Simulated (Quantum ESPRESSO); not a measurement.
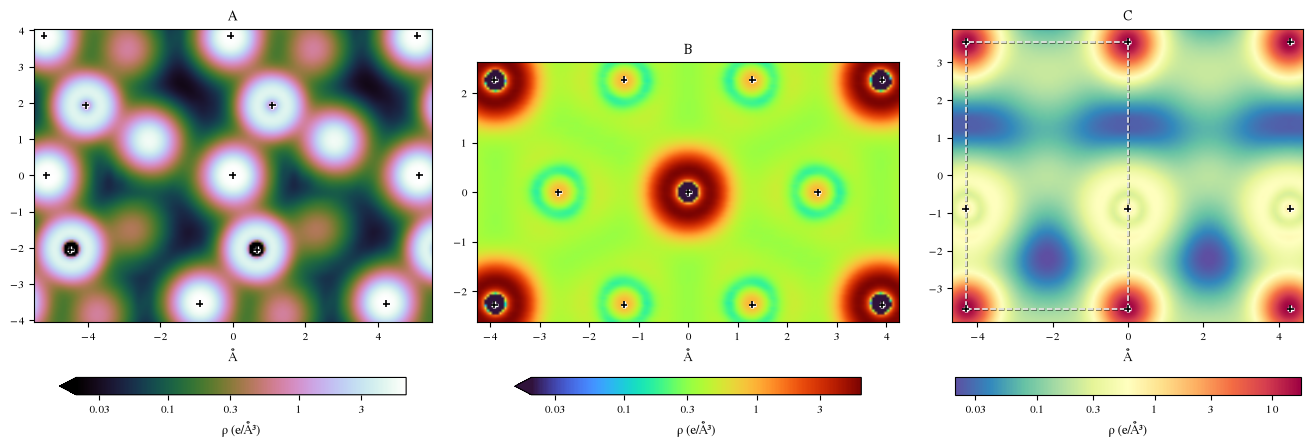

The valence electron density of 3 systems, each on a plane through atoms (crosses mark nuclei in the plane).

Theory: Kohn-Sham DFT of a periodic cell, PBE, SSSP 1.3 efficiency PBE (Quantum ESPRESSO 7.5).

System 1: InAs, the (010) plane of the conventional cell. Space group P6₃mc; a structure from a database of computed crystals, not necessarily the ambient phase; computed pressure about 2 GPa in this cell.

```
In As
1.0
     4.31140    0.00000    0.00000
    -2.15570    3.73378    0.00000
     0.00000    0.00000    7.08879
In As
2 2
Direct
  0.33333 0.66667 0.00059
  0.66667 0.33333 0.50059
  0.33333 0.66667 0.37491
  0.66667 0.33333 0.87491
```

System 2: Si₂W, the (11̄0) plane of the conventional cell. Space group I4/mmm; computed pressure about 3 GPa in this cell.

```yaml
crystal:
  lattice:
    - [3.21380, 0.00000, 0.00000]
    - [0.00000, 3.21380, 0.00000]
    - [0.00000, 0.00000, 7.82990]
  atoms:
    - { symbol: W, position: [0.00000, 0.00000, 0.00000] }
    - { symbol: W, position: [0.50000, 0.50000, 0.50000] }
    - { symbol: Si, position: [0.00000, 0.00000, 0.66530] }
    - { symbol: Si, position: [0.50000, 0.50000, 0.16530] }
    - { symbol: Si, position: [0.00000, 0.00000, 0.33470] }
    - { symbol: Si, position: [0.50000, 0.50000, 0.83470] }
```

System 3: ZrO₂, the (011) plane of the conventional cell. Space group P2₁/c; computed pressure about 4 GPa in this cell.

```
CELL_PARAMETERS angstrom
5.14870 0.00000 0.00000
0.00000 5.20230 0.00000
-0.84776 0.00000 5.25516
ATOMIC_POSITIONS crystal
Zr 0.27620 0.46030 0.70900
Zr 0.72380 0.96030 0.79100
Zr 0.72380 0.53970 0.29100
Zr 0.27620 0.03970 0.20900
O 0.06940 0.16850 0.84630
O 0.93060 0.66850 0.65370
O 0.93060 0.83150 0.15370
O 0.06940 0.33150 0.34630
O 0.44900 0.74410 0.97920
O 0.55100 0.24410 0.52080
O 0.55100 0.25590 0.02080
O 0.44900 0.75590 0.47920
```

Q: Which map belongs to which system?

A: Panel A is system 3, ZrO₂: the plane holds Zr and O. Zr–O (2.15 Å): ρ is about 0.59 e/Å³ halfway. Panel B is system 2, Si₂W: the plane holds W and Si. Si–W (2.62 Å): the density is about 0.43 e/Å³ at the midpoint. Panel C is system 1, InAs: the plane holds In and As. In–As (2.65 Å): the density is about 0.39 e/Å³ at the midpoint.

Time and hardware: 3 timed runs behind this (PBE single point; inputs of 3 to 12 atoms) took 45 s to 1.9 min of wall time each, on 1 to 2 threads or MPI ranks of various AMD EPYC and Intel Xeon processors. The hosts were shared, so the times are rough.
